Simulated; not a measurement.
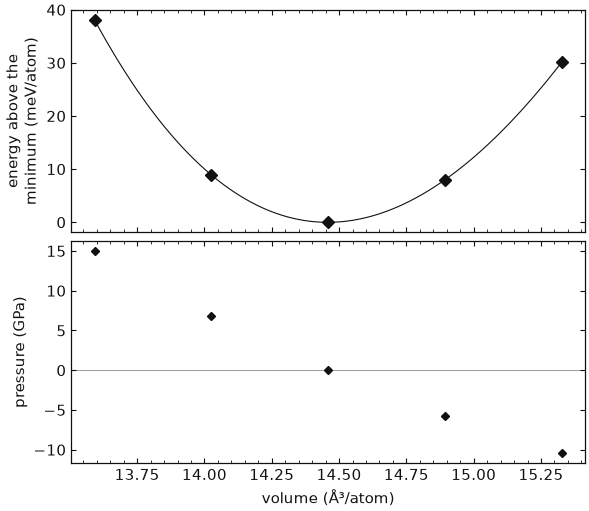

The figure shows the energy above the minimum and pressure against volume for TiPd₃, space group Pm-3m (No. 221).

Cell as given: a = 3.867 Å, b = 3.867 Å, c = 3.867 Å, α = 90.00°, β = 90.00°, γ = 90.00°; 4 atoms.

Computed with an electronic-structure code: third-order Birch-Murnaghan fit to density functional energies at scaled volumes of the given relaxed cell, shape and atoms relaxed at each volume (as far as symmetry leaves them free); energies count from the fitted minimum; plane waves with PAW datasets, Γ-centred k mesh. Level: PBEsol, no spin polarisation.

wave cutoff 420 eV; k mesh 12×12×12; occupations Gaussian; smearing width 0.1 eV.

Give the values behind the plot as a table.

```
volume (Å³/atom)  energy above the minimum (meV/atom)  pressure (GPa)
          13.592                                 38.1           15.01
          14.025                                  8.9            6.83
          14.459                                  0.0            0.00
          14.893                                  8.0           -5.71
          15.327                                 30.1          -10.46
```

Wall time of the runs with 4 atoms in the input, where recorded: PBEsol single point (4 runs), 7.5 to 8.8 s each on one thread of Arm Neoverse V2; PBEsol cell relaxation, 39 s on one thread of Arm Neoverse V1. This isn't a like-for-like benchmark. The hosts were shared, so the times are rough. The program was a development build.
